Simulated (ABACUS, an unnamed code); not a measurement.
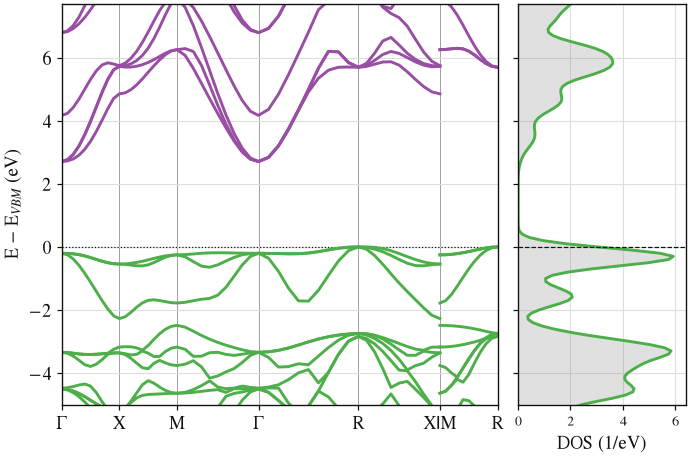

Band structure and density of states. Energies are counted from the top of the valence band. The DOS curve is built from the levels of the k mesh with Gaussians 0.55 eV wide, which also blur the band edges; ripples of that width can come from the mesh.

**Which of these calculations gave it?**
A. Si$_{3}$N$_{4}$, space group P-43m (No. 215), 7 atoms in the cell (cubic a = 4.131 Å); PBE
B. rocksalt MgO, space group Fm-3m, 2 atoms in the primitive cell (cubic a = 4.194 Å); SCAN
C. fcc Rh, space group Fm-3m (No. 225), 1 atom in the primitive cell (cubic a = 3.796 Å); PBE

A. The material is gapped. The gap along this path is 2.71 eV and indirect, from the valence-band top at R to the conduction-band bottom at Γ; the smallest direct gap is 2.91 eV, at Γ. Three bands meet at the valence-band top at R: it is triply degenerate (spin aside). The top valence band spans 0.5 eV and the lowest conduction band 3.6 eV. A simple cubic lattice: the path Γ–X–M–Γ–R–X|M–R runs through the special points of its Brillouin zone.

Computed with the unnamed code: PBE, unnamed-code NC, no spin polarisation, no spin-orbit coupling, 7×7×7 k mesh, 1240 eV cutoff.

LDA, GGA and most meta-GGA functionals understate gaps. The usual form of Si3N4 is hexagonal (α or β).

Timing: 3 timed runs behind this took 8.4 to 30 s of wall time each, on 1 to 4 threads or MPI ranks of Arm Neoverse V1 or Intel Xeon Platinum 8259CL (Skylake/Cascade Lake). The hosts were shared, so the times are rough. The unnamed code was a development build.
